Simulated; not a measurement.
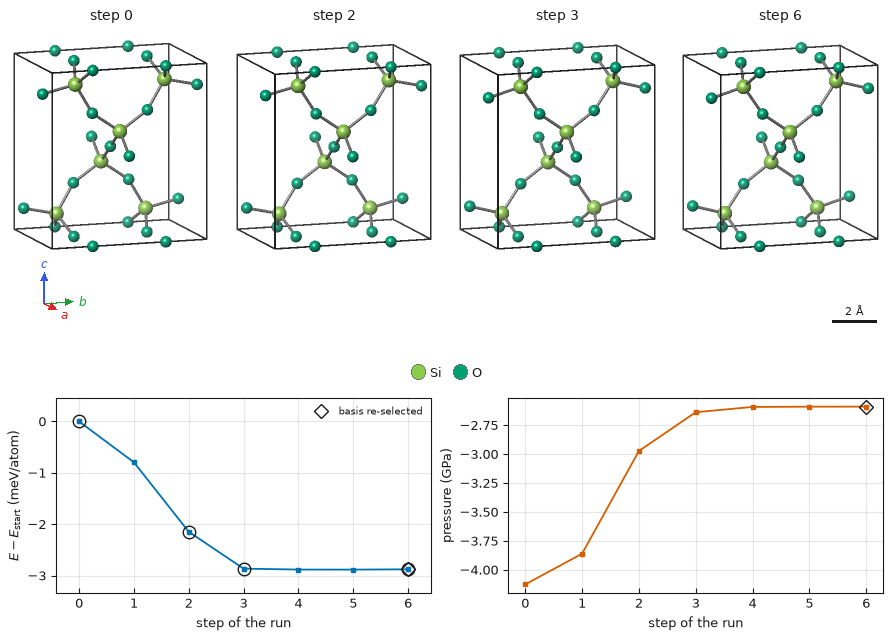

Frames of a relaxation of a crystal of SiO2 (set up in Pmma), marked on the history of the run. The picture is a ball-and-stick view of the cell of the calculation, seen slightly off an axis.

Case: volume × 1.03, shape and atoms relaxed.

Computed with DFT r2SCAN, scalar-relativistic, plane waves, PAW.

Input
```yaml
crystal:
  lattice:
    - [5.2905715225, 0.0, 0.0]
    - [0.0, 7.5066667793, 0.0]
    - [0.0, 0.0, 8.207813513]
  atoms:
    - { symbol: Si, position: [0.25, 0.2116761628, 0.1049568897] }
    - { symbol: Si, position: [0.75, 0.7883238372, 0.8950431103] }
    - { symbol: Si, position: [0.75, 0.2116761628, 0.8950431103] }
    - { symbol: Si, position: [0.25, 0.7883238372, 0.1049568897] }
    - { symbol: Si, position: [0.25, 0.5, 0.3867842583] }
    - { symbol: Si, position: [0.75, 0.5, 0.6132157417] }
    - { symbol: O, position: [0.0, 0.2637290677, 0.0] }
    - { symbol: O, position: [0.5, 0.7362709323, 0.0] }
    - { symbol: O, position: [0.0, 0.7362709323, 0.0] }
    - { symbol: O, position: [0.5, 0.2637290677, 0.0] }
    - { symbol: O, position: [0.25, 0.0, 0.1473663389] }
    - { symbol: O, position: [0.75, 0.0, 0.8526336611] }
    - { symbol: O, position: [0.25, 0.3214307736, 0.2746261432] }
    - { symbol: O, position: [0.75, 0.6785692264, 0.7253738568] }
    - { symbol: O, position: [0.75, 0.3214307736, 0.7253738568] }
    - { symbol: O, position: [0.25, 0.6785692264, 0.2746261432] }
    - { symbol: O, position: [0.5, 0.5, 0.5] }
    - { symbol: O, position: [0.0, 0.5, 0.5] }
basis:
  ecutwfc: 500
kpoints:
  mp_grid: { grid: [4, 4, 4] }
hamiltonian:
  xc: r2scan
scf:
  occupations: { method: gaussian, width: 0.02 }
output:
  forces: true
  stress: true
  eigenvalues: true
relax:
  adjacent_minimum: "off"
  f_tol: 0.01
  max_steps: 30
  cell: { stress_tol: 0.1, fix: [volume] }
```

Run as
```bash
dft run input.yaml --threads 4 --pin off --max-ram 10240MiB --backend cpu --events-out ev --progress --plain --runs-dir out
```

**What happens along the run?**

The energy falls by 2.9 meV per atom in 5 accepted moves (6 points after the start). The largest force component goes from 0.24 to 0.0002 eV/Å. The pressure goes from −4.13 to −2.59 GPa. The SCF was repeated once at an unchanged geometry on a basis and grid sized afresh for the cell, which shifted the energy by less than 0.05 meV per atom at most. The largest moves relative to the cell, 0.12 Å, are those of O7, O8, O9 and O10. O8 goes along +b. Largest moves by element: O 0.12 Å, Si 0.06 Å. The drawn cell changes at constant volume: a 5.291 → 5.275 Å (−0.3 %), b 7.507 → 7.616 Å (+1.4 %), c 8.208 → 8.114 Å (−1.1 %). Among the contacts that change: Si1–O10 1.626 → 1.616 Å, Si1–O13 1.618 → 1.611 Å. Bond angles that change, for instance: Si2–O12–Si3 155.3° → 148.8°, Si1–O7–Si3 152.2° → 157.0°, Si3–O15–Si6 155.1° → 159.8°. The space group stays Pmma (No. 51). From step 0 to 2: O atoms move most (0.06 Å), energy −2.1 meV per atom. From step 2 to 3: O atoms move most (0.08 Å), energy −0.7 meV per atom. From step 3 to 6: O atoms move most (0.02 Å), energy 0.0 meV per atom.

The r2SCAN fixed-volume relaxation behind this (18 atoms in its input) took 2.7 min of wall time on 4 threads of Intel Xeon Platinum 8175M (Skylake/Cascade Lake), with a peak memory of 1.9 GiB. The host was shared with other jobs. The program was a development build.
